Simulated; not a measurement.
**CaMg$_{2}$N$_{2}$: density, localisation and related maps**

Input

```
crystal:
  lattice:
    - [3.5301793158, 0.0, 0.0]
    - [-1.7650896579, 3.0572249674, 0.0]
    - [0.0, 0.0, 6.0547137953]
  atoms:
    - { symbol: Ca, position: [0.0, 0.0, 0.5] }
    - { symbol: Mg, position: [0.3333333333, 0.6666666667, 0.859825397] }
    - { symbol: Mg, position: [0.6666666667, 0.3333333333, 0.140174603] }
    - { symbol: "N", position: [0.3333333333, 0.6666666667, 0.2329937017] }
    - { symbol: "N", position: [0.6666666667, 0.3333333333, 0.7670062983] }
basis:
  ecutwfc: 500
kpoints:
  mp_grid: { grid: [9, 9, 4] }
  band_path:
    path:
      - [[0.0, 0.0, 0.0], [0.5, 0.0, 0.0], [0.33333333, 0.33333333, 0.0], [0.0, 0.0, 0.0], [0.0, 0.0, 0.5], [0.5, 0.0, 0.5], [0.33333333, 0.33333333, 0.5], [0.0, 0.0, 0.5]]
      - [[0.5, 0.0, 0.5], [0.5, 0.0, 0.0]]
      - [[0.33333333, 0.33333333, 0.5], [0.33333333, 0.33333333, 0.0]]
    npoints: 14
hamiltonian:
  xc: r2scan
scf:
  occupations: { method: gaussian, width: 0.02 }
  n_extra_bands: 12
output:
  forces: true
  stress: true
  eigenvalues: true
  populations: true
  dos: { projected: true, de: 0.02, nscf_kmesh: { grid: [14, 14, 6] } }
  bader: true
  write_density: true
  write_potential: true
  elf: true
  volumetric_format: npy
```

Run with:

```sh
dft run input.yaml --threads 1 --pin off --max-ram 2560MiB --backend cpu --events-out ev --progress --plain --runs-dir out
```

Below, planes, directions and counts refer to the conventional cell (a = 3.53 Å, b = 3.53 Å, c = 6.05 Å, α = 90.00°, β = 90.00°, γ = 120.00°).

Space group P-3m1; a structure from a database of computed crystals, not necessarily the ambient phase.

Theory: DFT r2SCAN, scalar-relativistic, plane waves, PAW.

Core electrons are frozen (PAW), and the valence fields are smoothed inside the atomic spheres.

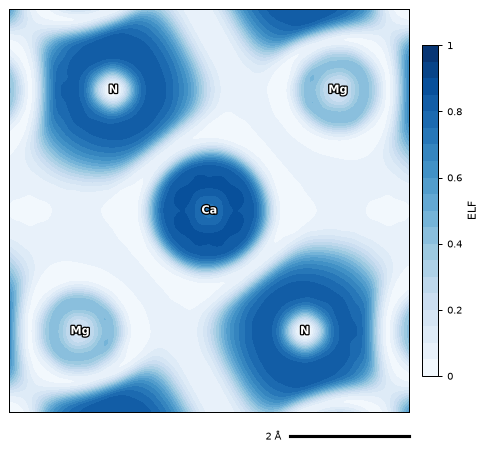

Figure 1. ELF on the (110) plane of the conventional cell.

### What does the map show?

Atoms in the plane: Ca, Mg and N.
Ca–N (2.60 Å): the ELF peaks at about 0.85 in the valence shell of N, 0.7 Å from its nucleus, and is about 0.10 at the midpoint (a largely ionic contact).
The features right at Ca lie inside the PAW spheres, where the map follows smoothed inner orbitals and isn't to be read closely.

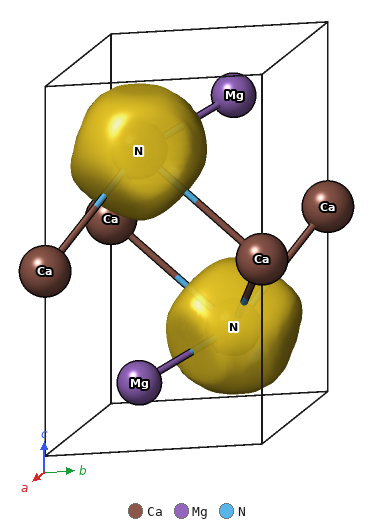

Figure 2. Isosurface of the ELF at 0.7 (yellow), seen slightly off an axis. Only the valence region is drawn (cores and ρ < 0.01 e/Å³ removed). Sticks mark near contacts.

### Identify the bonds, lone pairs and shells in this picture.

At this value the surface marks out two regions wrapped around N (the valence shell of each), counted in one cell of 5 atoms. Any copies at cell faces, edges or corners count once. Along the contacts the grid gives the following. Mg–N (2.11 Å): the ELF peaks at about 0.85 in the valence shell of N, 0.7 Å from its nucleus, and falls to about 0.05 next to Mg: a largely ionic contact.

### Which way does charge flow, and how much by Bader's partition?

Electrons move from Ca and Mg towards N. Bader charges: Ca +1.43, Mg +1.64 and N −2.36 e.

### Metal or insulator at this level of theory?

It is gapped, with a Kohn–Sham gap of 2.8 eV on the k-point mesh (the band edges may lie off the mesh, which would make the gap smaller).

The r2SCAN single point behind this (5 atoms in its input) took 1.7 min of wall time on one thread of Arm Neoverse N1. The host was shared, so the time is rough. The program was a development build.
